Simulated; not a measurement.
## Electronic structure of Lu in real space

Input

```
crystal:
  lattice:
    - [-1.95410711, 1.95410711, 1.95410711]
    - [1.95410711, -1.95410711, 1.95410711]
    - [1.95410711, 1.95410711, -1.95410711]
  atoms:
    - { symbol: Lu, position: [0.0, 0.0, 0.0] }
hamiltonian:
  xc: pbe
  pseudopotentials: { kind: paw }
  dispersion: d3bj
kpoints:
  mp_grid: { grid: [10, 10, 10] }
scf:
  occupations: { method: tetrahedron }
output:
  forces: true
  stress: true
  write_density: true
  write_potential: true
  elf: true
  volumetric_format: npy
```

Command:

```sh
dft run input.yaml --threads 2 --pin off --max-ram 5120MiB --backend cpu --events-out ev --progress --plain --runs-dir out
```

Below, planes, directions and counts refer to the conventional cell (a = 3.91 Å, b = 3.91 Å, c = 3.91 Å, α = 90.00°, β = 90.00°, γ = 90.00°).

Space group Im-3m; a cell that goes back to a database of computed crystals (as listed there, or changed since), not necessarily the ambient phase; computed pressure about −2 GPa in this cell.

The calculation used an electronic-structure code, Kohn-Sham DFT of a periodic cell, PBE with D3(BJ), built-in PAW.

In a PAW calculation such maps are meaningful between the atoms, not at the nuclei.

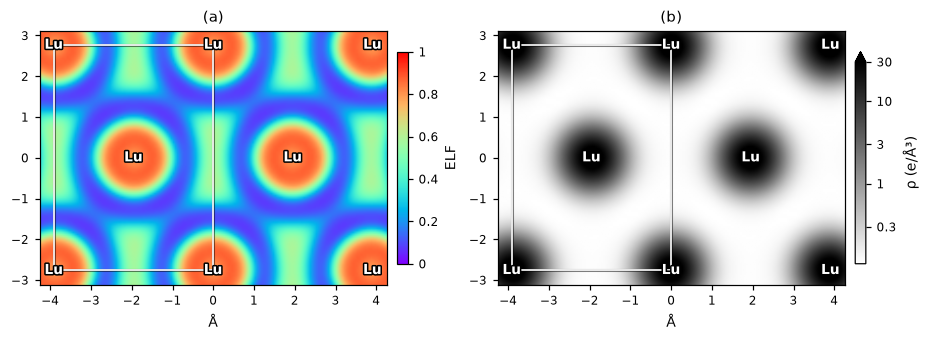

Figure 1. (a) electron localisation function; (b) valence pseudo-density on the (11̄0) plane of the conventional cell.

> Describe what can be read from this map.

Atoms in the plane: Lu. Lu–Lu (3.38 Å): the density is about 0.11 e/Å³ at the midpoint; the ELF is about 0.15 at the midpoint; no localised pair shows between them. Between the atoms the lowest density in this plane is 0.11 e/Å³. The features right at Lu lie inside the PAW spheres, where the map follows smoothed inner orbitals and isn't to be read closely.

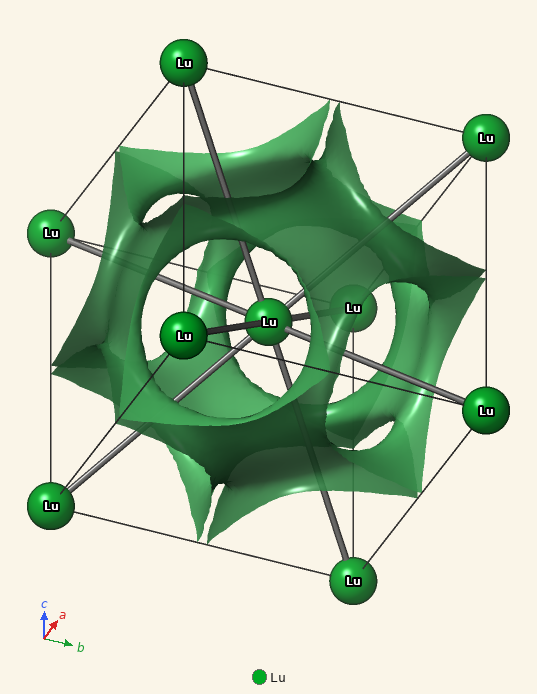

Figure 2. Isosurface of the electron localisation function at 0.55 (green), seen at an oblique angle. Only the valence region is drawn (cores and ρ < 0.01 e/Å³ removed). Sticks mark near contacts.

> Describe the localisation domains.

The ELF exceeds this value in one network that runs through the whole crystal, counted in one cell of 2 atoms. Any copies at cell faces, edges or corners count once. There are no localised bonds or lone pairs at this value.

The PBE+D3(BJ) single point behind this took 1.6 s of wall time on 2 threads of Intel Xeon 6975P-C (Granite Rapids), with a peak memory of 0.36 GiB. The host was shared, and the program was a development build.
